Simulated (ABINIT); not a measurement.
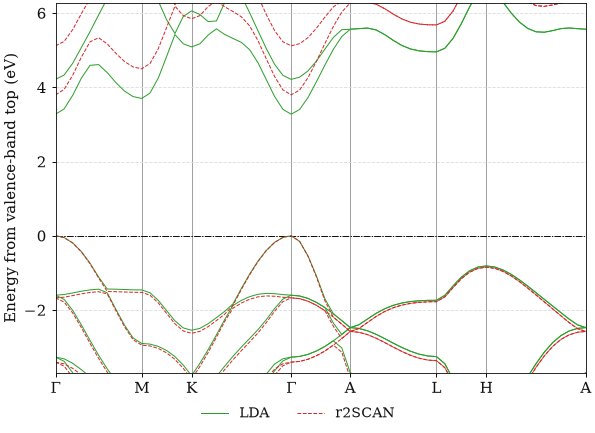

Band structures of AlN, space group P6_3/mmc, 4 atoms in the cell (a = 3.312 Å, c = 4.188 Å (hexagonal axes)), by two methods on the same cell. Each is counted from its own valence-band top.

What changes from one method to the other?

LDA gives a gap of 3.27 eV along the path and r2SCAN gives a gap of 3.80 eV along the path. Over the top 3 filled bands the two differ by 0.07 eV on average.

Settings. LDA: JTH PAW LDA v2.0, no spin polarisation, no spin-orbit coupling, 9×9×7 k mesh, 707 eV cutoff, Fermi-Dirac smearing of 0.05 eV (ABINIT). r2SCAN: JTH PAW PBE v2.0, no spin polarisation, no spin-orbit coupling, 9×9×7 k mesh, 844 eV cutoff, Fermi-Dirac smearing of 0.05 eV (ABINIT).

Bands are joined in order of energy. The cell is at −2 GPa in r2SCAN and −9 GPa in LDA. LDA, GGA and most meta-GGA functionals understate gaps. The usual form of AlN is wurtzite. r2SCAN: the PAW data sets were made with another functional.

Wall-clock times with 4 atoms in the input: LDA band structure, 51 s; r2SCAN band structure, 3.2 min. They ran on one thread of Arm Neoverse V1. Launch command: `abinit run.abi > log 2>&1`. This isn't a like-for-like benchmark. The hosts were shared with other jobs.
